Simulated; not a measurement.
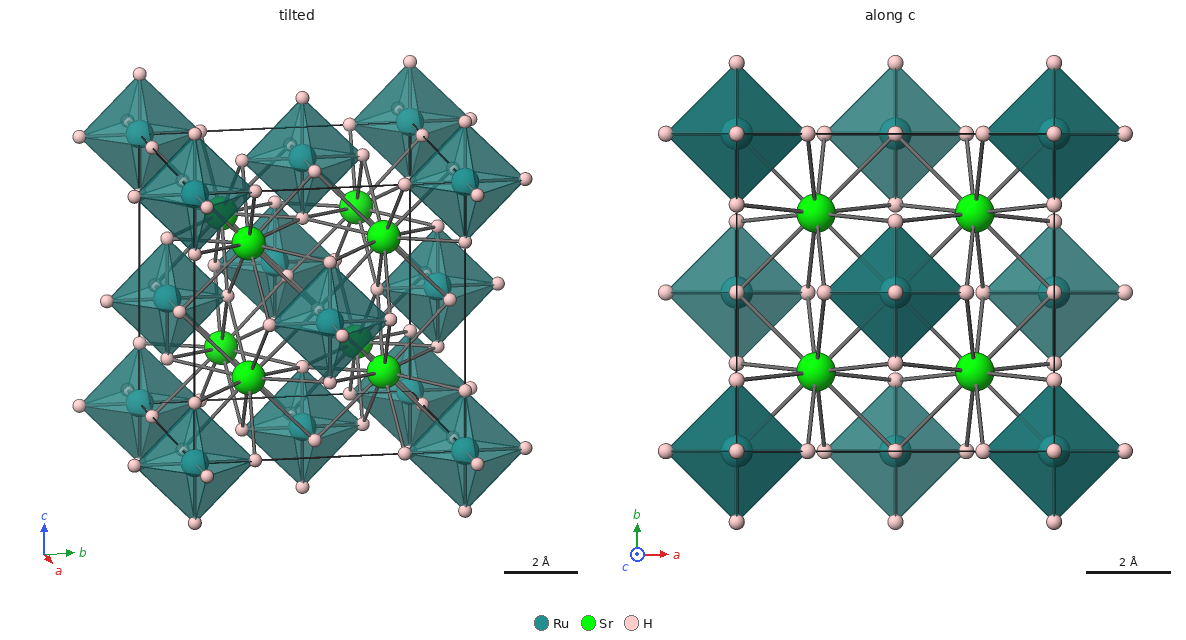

The crystal in a polyhedral representation, seen slightly off an axis and along the c axis. One conventional unit cell is framed, with atoms on its boundary repeated. Some atoms of the next cells are drawn as well. Cell: a = 7.59 Å, b = 7.59 Å, c = 7.59 Å, α = 90.00°, β = 90.00°, γ = 90.00°.

Shown is a structure as deposited in the Crystallography Open Database, scaled to 99.7 % of the listed volume, as it stood before any relaxation. A calculation with the program used it as input.

Summary of the structure:

Answer. The structure is one of Sr₂H₆Ru. It belongs to space group Fm-3m (No. 225) and has a face-centred cubic lattice. Cell content 8 Sr, 24 H, 4 Ru; Z = 4. The polyhedra are RuH6 octahedra; they share no atoms with one another. Each Ru has six H in an octahedral arrangement at about 1.7 Å. The neighbours of Sr are twelve H at about 2.7 Å. H bonds to four Sr and one Ru in a distorted square pyramidal arrangement (about 2.7 Å to Sr, 1.7 Å to Ru). The bonds build a three-dimensional framework.

The numbers come from DFT, PAW plane waves, PBE0, using a 420 eV plane-wave basis, k-points about 0.48 Å⁻¹ apart, Fermi-Dirac smearing of 0.1 eV, no spin polarisation.

What is the electronic character?

Answer. An insulator at this level, with a gap of 4.89 eV on the k-mesh.

How are the electrons shared out in a Bader analysis?

Answer. Sr +1.51 e; H -0.50 e; Ru 0.00 e.

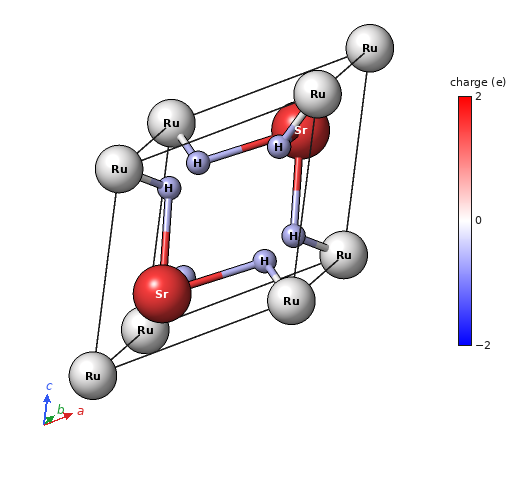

The atoms coloured by those charges. The run's cell of 9 atoms is drawn, so axes and origin can differ from the first picture.

Does the calculation find this structure at rest?

Answer. No. The largest force is 0.31 eV/Å, on H. The pressure is 1.0 GPa, so the cell would expand.

Run time: the run behind this (9 atoms in its input) took 42 s of wall time on 2 threads of Arm Neoverse V2, with a peak memory of 0.79 GiB. The command was `dft run input.yaml --threads 2 --pin off --max-ram 5120MiB --backend cpu --events-out ev --progress --plain --runs-dir out`. The host was shared, and the program was a development build.
